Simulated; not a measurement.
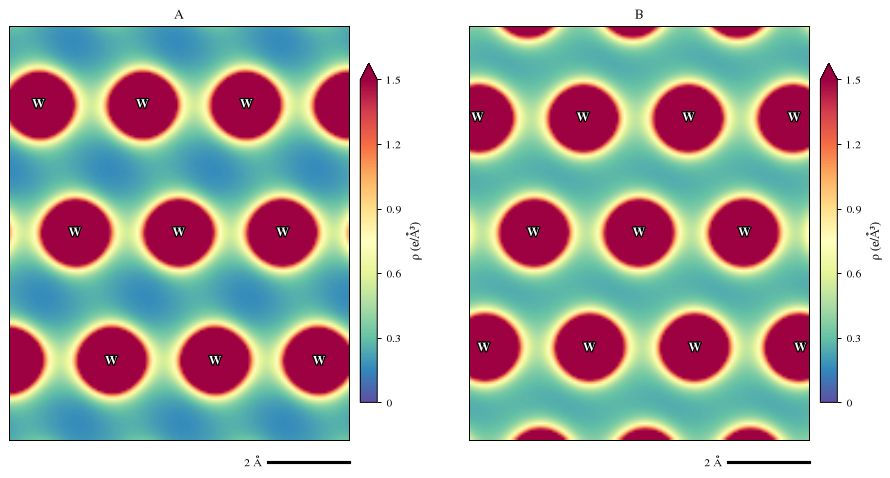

W. The valence pseudo-density of two cells that differ in size and shape, on the (11̄0) plane of each (indices in the axes of the calculation cell), at one length scale and on one colour scale; one has 15.5 and the other 16.1 Å³ an atom.

These are results of DFT PBE, scalar-relativistic, plane waves, PAW, not measurements.

In a PAW calculation such maps are meaningful between the atoms, not at the nuclei.

The larger cell:

```cif
data_structure
_symmetry_space_group_name_H-M 'P 1'
_symmetry_Int_Tables_number 1
_cell_length_a 2.5730
_cell_length_b 2.5730
_cell_length_c 2.5730
_cell_angle_alpha 100.089
_cell_angle_beta 100.089
_cell_angle_gamma 100.089
_cell_volume 16.13
loop_
_atom_site_label
_atom_site_type_symbol
_atom_site_fract_x
_atom_site_fract_y
_atom_site_fract_z
_atom_site_occupancy
W1 W 0.00000 0.00000 0.00000 1
```

The smaller cell: a = 2.614 Å, b = 2.614 Å, c = 2.614 Å, α = 105.36°, β = 105.36°, γ = 105.36°.

> Which is the denser cell? Describe the effect of the change.

Panel B is the smaller cell, by 4 % in volume. From the larger cell to the smaller, the shortest W–W contact goes from 2.57 to 2.61 Å, and the density at its midpoint from 0.56 to 0.51 e/Å³; the pressure goes from 22 to 22 GPa.

PAW datasets: the set soft_1.

Run times: of two timed runs behind this (PBE single point), the shorter took 9.8 s of wall time and the longer 13 s, on one thread of Arm Neoverse V2. Launch command: `dft run input.yaml --threads 1 --pin off --max-ram 2048MiB --backend cpu --events-out ev --progress --plain --runs-dir out`. The hosts were shared, so the times are rough. The program was a development build.
